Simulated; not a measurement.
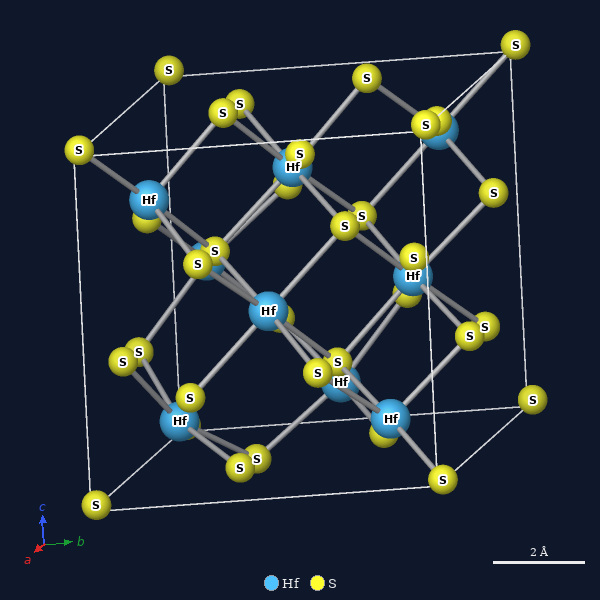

An orthographic ball-and-stick view of the structure, slightly off an axis. Atoms at the boundary of the supercell (the box) are drawn once for each face, edge or corner they touch. The host is HfS₂, in a cell of 27 sites, and the cell carries a charge of +1.

> Spot the defect.

A sulfur vacancy. Around the empty site lie three Hf at about 2.8 Å.

The numbers come from DFT PBE+D3(BJ), scalar-relativistic, plane waves, PAW, using plane-wave cutoff 420 eV, k-mesh 2×2×2, Gaussian smearing of 0.01 eV, collinear spins.

> Is the defect magnetic?

Yes, a net moment of 1.0 μB per cell in this solution.

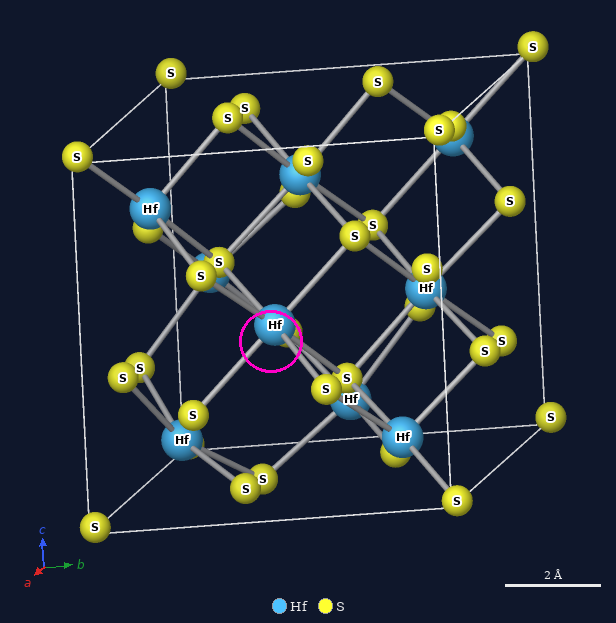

The same cell with a ring at the defect's site.

The atoms were relaxed in the host's cell with DFT PBE+D3(BJ), scalar-relativistic, plane waves, PAW.

Time and hardware: the PBE+D3(BJ) relaxation behind this (26 atoms in its input) needed 2.9 min (wall time) on 4 threads of AMD EPYC 7R43 (Zen 3), with a peak memory of 2.7 GiB. The machine was shared, and the program was a development build.
